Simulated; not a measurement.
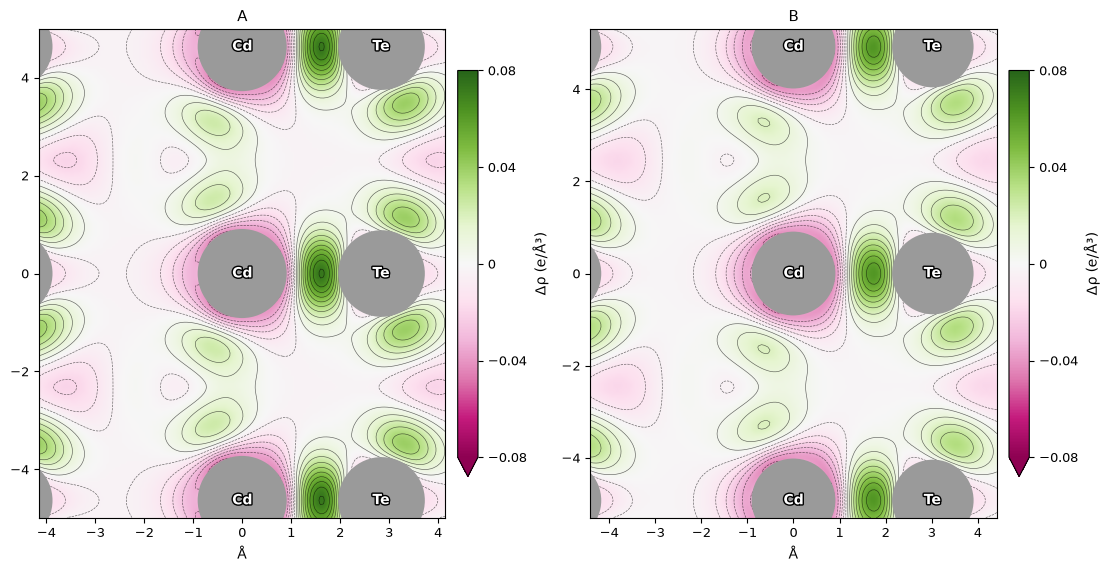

CdTe: deformation density on the (11̄0) plane of the conventional cell at two volumes, with the same fractional coordinates and one colour scale. Grey discs cover the cores.

Space group P6_3mc. This isn't the usual form at ambient conditions. The cell comes from a database of computed structures, not from a measurement.

Theory: DFT PBE, scalar-relativistic, plane waves, PAW.

Which panel is the larger cell, by how much, and what changes?

Answer. B is the larger cell: B has 120 % of the volume of A.
- From A to B, Cd–Te goes from 2.84 to 3.02 Å, and Δρ at its midpoint from +0.06 to +0.05 e/Å³.
- The pressure is 1.0 GPa in A and −3.8 GPa in B.
- Bader charges in A: Cd +0.52 and Te −0.52 e; in B: Cd +0.56 and Te −0.56 e.
- The rearranged charge is 0.19 e an atom in A and 0.19 e in B.

Run times: 44 s (base cell) and 44 s (scaled cell), on 2 threads of Arm Neoverse N1, on a shared host.
